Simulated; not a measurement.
Consider CdGeAs$_{2}$.

```
Cd Ge As
1.0
     6.04834    0.00000    0.00000
     0.00000    6.04834    0.00000
     0.00000    0.00000   11.48396
Cd Ge As
4 4 8
Direct
  0.50000 0.00000 0.25000
  0.00000 0.50000 0.75000
  0.00000 0.00000 0.50000
  0.50000 0.50000 0.00000
  0.00000 0.00000 0.00000
  0.50000 0.50000 0.50000
  0.00000 0.50000 0.25000
  0.50000 0.00000 0.75000
  0.22326 0.75000 0.12500
  0.72326 0.25000 0.62500
  0.25000 0.27674 0.37500
  0.75000 0.77674 0.87500
  0.77674 0.25000 0.12500
  0.27674 0.75000 0.62500
  0.25000 0.22326 0.87500
  0.75000 0.72326 0.37500
```

Space group I-42d; a structure from a database of computed crystals, not necessarily the ambient phase.

Theory: DFT PBE, scalar-relativistic, plane waves, PAW.

> Predict the valence pseudo-density and electron localisation function between the atoms.

Ge–As (2.48 Å): ρ is about 0.5 e/Å³ halfway; the ELF peaks at about 0.75 between the atoms: localised, covalent bonding.
Cd–As (2.67 Å): ρ at the midpoint is about 0.36 e/Å³; the ELF is about 0.40 at the midpoint and 0.15 at its lowest between the atoms.

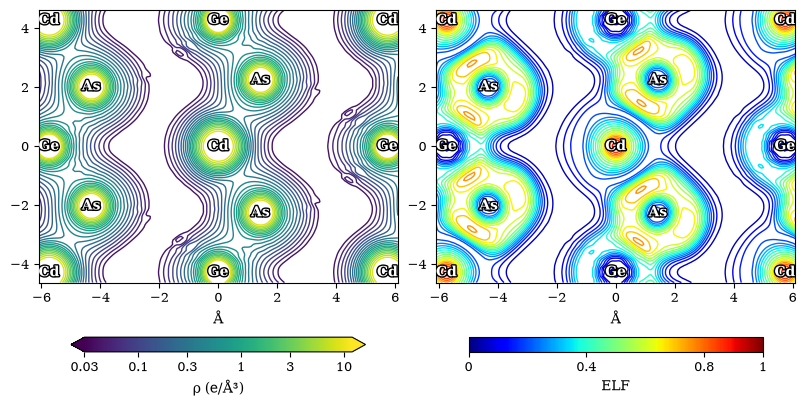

Computed valence pseudo-density and electron localisation function on the (110) plane of the conventional cell, in this order. 

In a PAW calculation such maps are meaningful between the atoms, not at the nuclei.

Cost: a run of the PBE cell relaxation behind this (8 atoms in its input) took 45 s on 8 threads of Intel Xeon Platinum 8488C (Sapphire Rapids), with a peak memory of 1.5 GiB. Launch command: `dft run input.yaml --threads 8 --pin off --max-ram 22528MiB --backend cpu --events-out ev --progress --plain --runs-dir out`. The host was shared, so the time is rough. The program was a development build.
